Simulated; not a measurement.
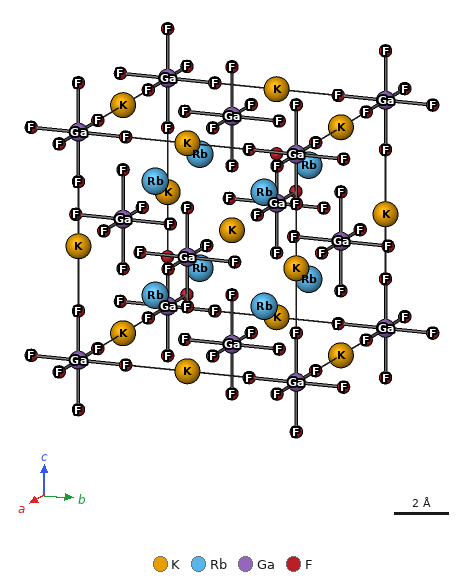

Phonons of a crystal of KRb₂GaF₆, space group Fm-3m (No. 225), at the zone centre. A ball-and-stick model of the conventional cell (4 times the calculation's cell), seen slightly off an axis. Lengths and directions refer to the drawn axes. Only the shorter bonds are drawn.

The calculation used DFT PBEsol, scalar-relativistic, plane waves, PAW. Settings: plane-wave cutoff 420 eV; k-point mesh 6 × 6 × 6; occupations gaussian; smearing width 0.05 eV; no spin polarisation.

Frequencies are those without the non-analytic (LO–TO) term.

> Give the spectrum at this point.

The calculation's cell holds 10 atoms, so there are 27 optical modes, in 10 levels. The optical modes span T₁g + 2T₂g + 4T₁u + T₂u + E_g + A₁g. One level is unstable (imaginary frequency).

```
level  symmetry  frequency (cm⁻¹)         activity
    1       T₁g               54i           silent
    2       T₂g                60     Raman-active
    3       T₁u                60  infrared-active
    4       T₂u               145           silent
    5       T₁u               176  infrared-active
    6       T₂g               246     Raman-active
    7       T₁u               271  infrared-active
    8       E_g               382     Raman-active
    9       T₁u               475  infrared-active
   10       A₁g               530     Raman-active
```

The displacement patterns (one member of each degenerate set), 6 of the levels:

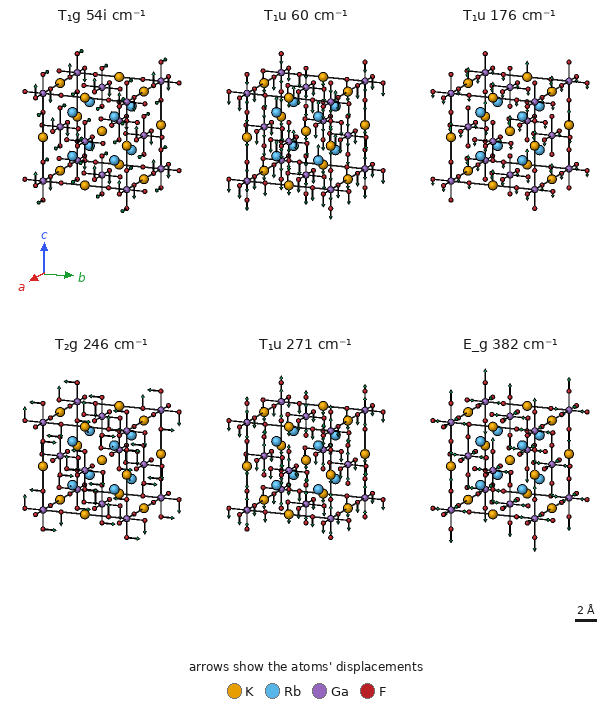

Cost: the PBEsol phonon run behind this took 39 s of wall time on 2 threads of Intel Xeon 6975P-C (Granite Rapids), with a peak memory of 0.83 GiB. Launch command: `dft run input.yaml --threads 2 --pin off --max-ram 5120MiB --backend cpu --events-out ev --progress --plain --runs-dir out`. The host was shared, and the program was a development build.
